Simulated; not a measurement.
Cell and atoms:

```
Mg Mn Ge
1.0
     3.96624    0.00000    0.00000
     0.00000    3.96624    0.00000
     0.00000    0.00000    6.50015
Mg Mn Ge
2 2 2
Direct
  0.00000 0.50000 0.66776
  0.50000 0.00000 0.33224
  0.50000 0.50000 0.00000
  0.00000 0.00000 0.00000
  0.00000 0.50000 0.24034
  0.50000 0.00000 0.75966
```

What crystal do these data define?

The structure is one of MgMnGe. The symmetry is that of P4/nmm (No. 129), on a primitive tetragonal lattice. Among the common structure types it is PbFCl type. Counting shared atoms by their share gives 2 Mg, 2 Mn, 2 Ge, or 6 atoms. About every Mg there are five Ge and four Mn (2.78 to 2.87 Å to Ge, 2.93 Å to Mn). The coordination shell of Ge holds five Mg and four Mn (2.78 to 2.87 Å to Mg, 2.52 Å to Mn). Some metal-metal contacts may not be counted. The bonds build a three-dimensional framework.

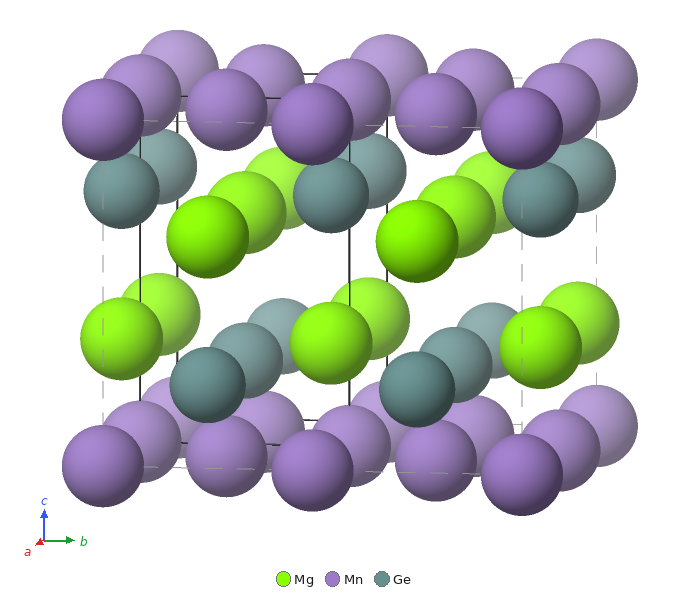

The crystal in a spheres-only representation, seen slightly off an axis. The drawing covers 2×2×1 cells, and the solid lines enclose one conventional unit cell.

The cell started as a structure as deposited in the Crystallography Open Database. It is drawn as it came out of a relaxation with DFT PBE, scalar-relativistic, plane waves, PAW.

Timing: the PBE cell relaxation behind this (6 atoms in its input) took 8.8 min on one thread of Arm Neoverse V2, with a peak memory of 0.83 GiB. The command was `dft run input.yaml --threads 1 --pin off --max-ram 2560MiB --backend cpu --events-out ev --progress --plain --runs-dir out`. The host was shared, so the time is rough. The program was a development build.
